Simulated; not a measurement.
Start from this file.

```
CELL_PARAMETERS angstrom
11.57658 0.00000 0.00000
0.00000 3.90782 0.00000
0.00000 0.00000 4.80693
ATOMIC_POSITIONS crystal
Ge 0.13436 0.25000 0.12466
Ge 0.86564 0.75000 0.87534
Ge 0.36564 0.75000 0.62466
Ge 0.63436 0.25000 0.37534
Se 0.84598 0.25000 0.52390
Se 0.15402 0.75000 0.47610
Se 0.65402 0.75000 0.02390
Se 0.34598 0.25000 0.97610
```

### What would you see if this were drawn?

Chemical formula GeSe. It is primitive orthorhombic, space group Pnma (No. 62). The cell has 8 atoms, namely 4 Ge, 4 Se. Each Ge is bonded to three Se in a trigonal pyramidal arrangement at 2.55 to 2.59 Å. The neighbours of Se are three Ge in a trigonal pyramidal arrangement at 2.55 to 2.59 Å. The contacts within bonding distance build GeSe layers parallel to (100).

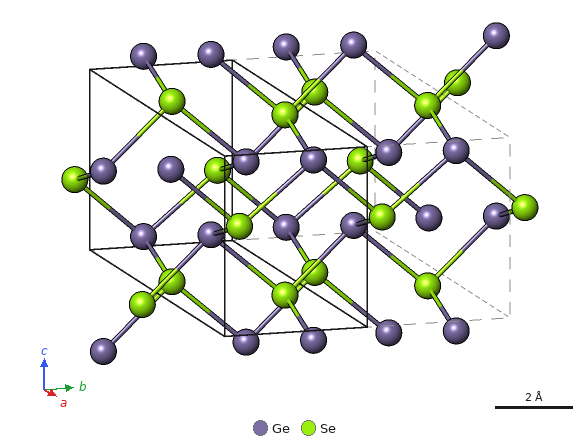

Ball-and-stick representation of a periodic structure, projected slightly off an axis. The conventional unit cell (solid box) is repeated to 1×2×1 cells. Every bond is drawn to its end, so some atoms lie outside the box. Colours: germanium purple, selenium green.

The structure was taken from a structure listed in the Materials Project. The cell was then strained or its atoms displaced on purpose. It went into a calculation with the program.

Time and hardware: the PBE single point behind this (8 atoms in its input) took 11 s (wall time) on 2 threads of AMD EPYC 7R13 (Zen 3), with a peak memory of 0.85 GiB. Launch command: `dft run input.yaml --threads 2 --pin off --max-ram 18432MiB --backend cpu --events-out ev --progress --plain --runs-dir out`. The host was shared, and the program was a development build.
